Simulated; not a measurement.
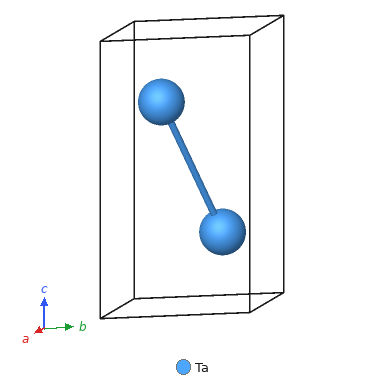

System: Ta, space group P6_3/mmc (No. 194). The picture shows the cell.

The given structure:
```yaml
crystal:
  lattice:
    - [2.90037, 0.00000, 0.00000]
    - [-1.45019, 2.51180, 0.00000]
    - [0.00000, 0.00000, 5.16627]
  atoms:
    - { symbol: Ta, position: [0.66667, 0.33333, 0.75000] }
    - { symbol: Ta, position: [0.33333, 0.66667, 0.25000] }
```

Method: deformation of a crystal at fixed volume, lengths along the axis scaled against those across it, fractional coordinates fixed, by plane-wave density functional theory with PAW datasets, free energies less that of the undisturbed cell, pressure positive in compression; scalar-relativistic. Level: PBEsol, no spin polarisation.

- wave cutoff: 420 eV
- k mesh: 24×24×10
- occupations: Gaussian
- smearing width: 0.15 eV
- k shift: (0, 0, 0) (mesh steps)
- start: as given
- path: axial
- axis direction: (0, 0, 1) (Cartesian unit vector)

Predict the energy change and pressure against relative axial ratio. The relative axial ratio takes the values 0.80, 0.85, 0.92, 0.96, 1.00, 1.05, 1.10, 1.20, 1.30.

The energy change is 163 meV/atom at relative axial ratio 0.80 and 599 meV/atom at 1.30; the lowest computed point is at relative axial ratio 1.00 (0 meV/atom), and no other minimum shows. The pressure goes from −5.5 GPa at relative axial ratio 0.80 to 9.1 GPa at 1.30, not monotonically, with a low of −7.3 GPa at 0.96, and changes sign near 1.19.

```csv
axial ratio relative to the start,energy change (meV/atom),pressure (GPa)
0.80,163,-5.5
0.85,114,-6.6
0.92,42,-7.3
0.96,11,-7.3
1.00,0,-7.1
1.05,19,-6.2
1.10,73,-4.6
1.20,278,0.7
1.30,599,9.1
```

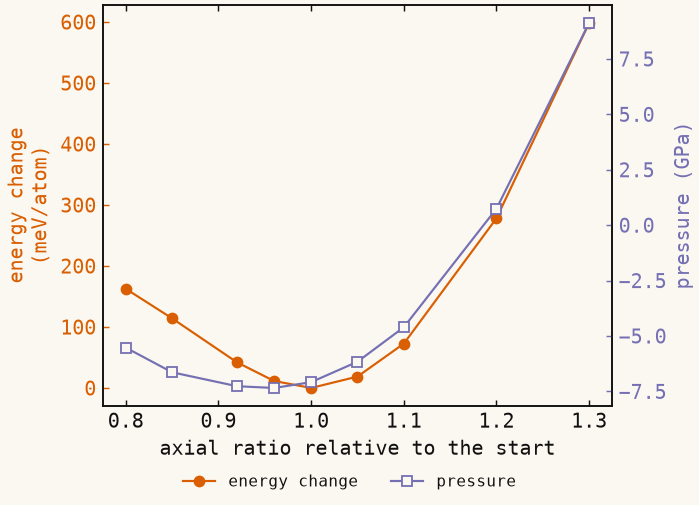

Keep in mind: reference crystal is not relaxed; the atomic fractions, and in a volume scan the shape, are frozen while scaling, which makes layered, chain and framework solids too stiff.

Cost: 9 of the runs behind this (PBEsol single point; inputs of 2 atoms) needed 7.6 to 11 s of wall time each (median 10 s), on one thread of Intel Xeon at 2.7 GHz. Launch command: `dft run input.yaml --threads 1 --pin off --max-ram 2560MiB --backend cpu --events-out ev --progress --plain --runs-dir out`. The hosts were shared with other jobs. The program was a development build.
